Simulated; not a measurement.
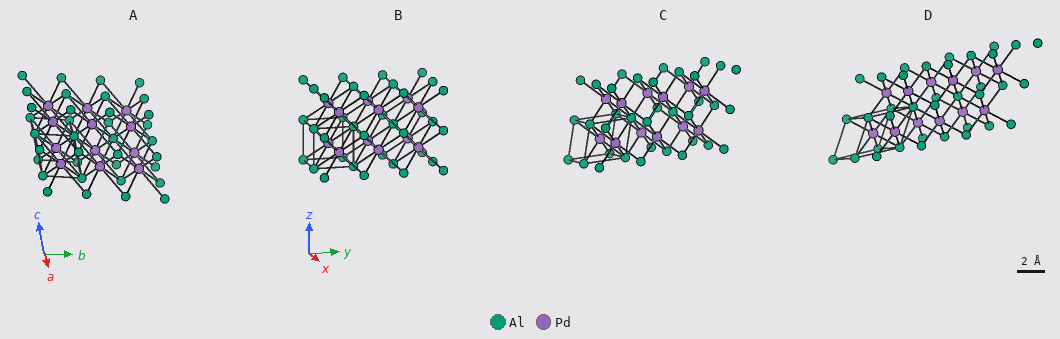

A scan of crystalline AlPd (Pm-3m) along one coordinate. x, y and z are the Cartesian axes of the input. A ball-and-stick model of the cell of the calculation, repeated 2 × 3 × 2 with one cell outlined, seen slightly off an axis.

Theory: DFT PBE, scalar-relativistic, plane waves, PAW. Set-up: plane-wave cutoff 420 eV; k-point mesh 18 × 18 × 18; occupations gaussian; smearing width 0.15 eV; no spin polarisation. Energies (free energies at the smearing named) are counted from the cell as listed in its source, which wasn't relaxed.

**What is being scanned?**

The ratio of the cell's length along [111] to its lengths across, counted as 1 for the reference, is changed at fixed volume (a trigonal path), with the atoms kept at their fractional coordinates. In the frames the relative ratio is 0.60 (A), 1.00 (B), 1.41 (C), 2.00 (D). Their energies are 2919 meV/atom, 0 meV/atom, 336 meV/atom, 638 meV/atom.

Cost: 7 of the runs behind this (PBE single point; inputs of 2 atoms) took 1.8 to 6 s of wall time each (median 5.1 s), on one thread (processor not recorded). The program was a development build.
